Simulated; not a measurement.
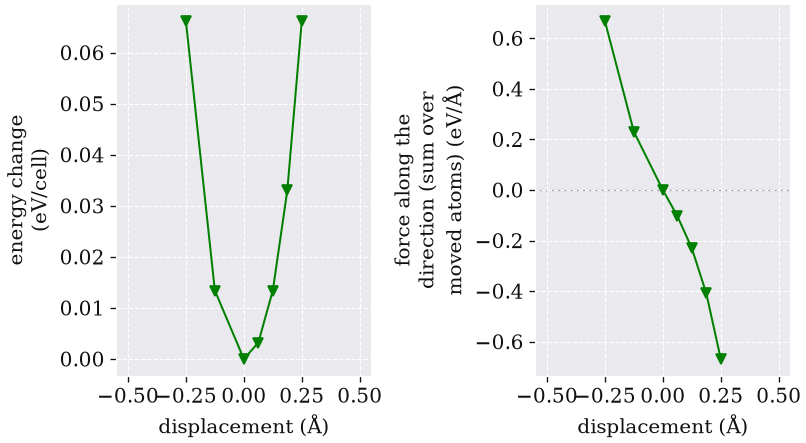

The figure shows the energy change and force along the direction (sum over moved atoms) against displacement for LiF, space group Fm-3m (No. 225).

Structure:
```xyz
2
Lattice="0.0000 2.0140 2.0140 2.0140 0.0000 2.0140 2.0140 2.0140 0.0000" Properties=species:S:1:pos:R:3 pbc="T T T"
Li    0.0000    0.0000    0.0000
F     2.0140    2.0140    2.0140
```

Calculation: all atoms of one element of a crystal moved along a line, all else fixed, by plane-wave density functional theory with PAW datasets, free energies less that of the undisturbed cell; scalar-relativistic. Level: PBE, no spin polarisation.

wave cutoff 420 eV; k mesh 10×10×10; occupations Gaussian; smearing width 0.05 eV; k shift (0, 0, 0) (mesh steps); start as given; moved element F; direction (0, 0, −1) (Cartesian unit vector).

The points at displacement −0.375, −0.125, 0.25 and 0.5 follow from computed ones by symmetry.

The points at displacement −0.5000 Å, −0.3750 Å, 0.3125 Å, 0.3750 Å, 0.4375 Å and 0.5000 Å are left out of the plot. What values does the calculation give there?

```json
{"displacement (Å)": "-0.5000", "energy change (eV/cell)": "0.4994", "force along the direction (sum over moved atoms) (eV/Å)": "3.41"}
{"displacement (Å)": "-0.3750", "energy change (eV/cell)": "0.2002", "force along the direction (sum over moved atoms) (eV/Å)": "1.58"}
{"displacement (Å)": "0.3125", "energy change (eV/cell)": "0.1190", "force along the direction (sum over moved atoms) (eV/Å)": "-1.05"}
{"displacement (Å)": "0.3750", "energy change (eV/cell)": "0.2002", "force along the direction (sum over moved atoms) (eV/Å)": "-1.58"}
{"displacement (Å)": "0.4375", "energy change (eV/cell)": "0.3216", "force along the direction (sum over moved atoms) (eV/Å)": "-2.34"}
{"displacement (Å)": "0.5000", "energy change (eV/cell)": "0.4994", "force along the direction (sum over moved atoms) (eV/Å)": "-3.41"}
```

Limits of the calculation: reference crystal is not relaxed.

Time and hardware: 9 of the runs behind this (PBE single point; inputs of 2 atoms) took 0.7 to 2.4 s of wall time each (median 1.7 s), on one thread of Arm Neoverse V1 (where recorded). Launch command of the longest: `dft run input.yaml --threads 1 --pin off --max-ram 1228MiB --backend cpu --events-out ev --progress --plain --runs-dir out`. Some hosts were shared, and the program was a development build.
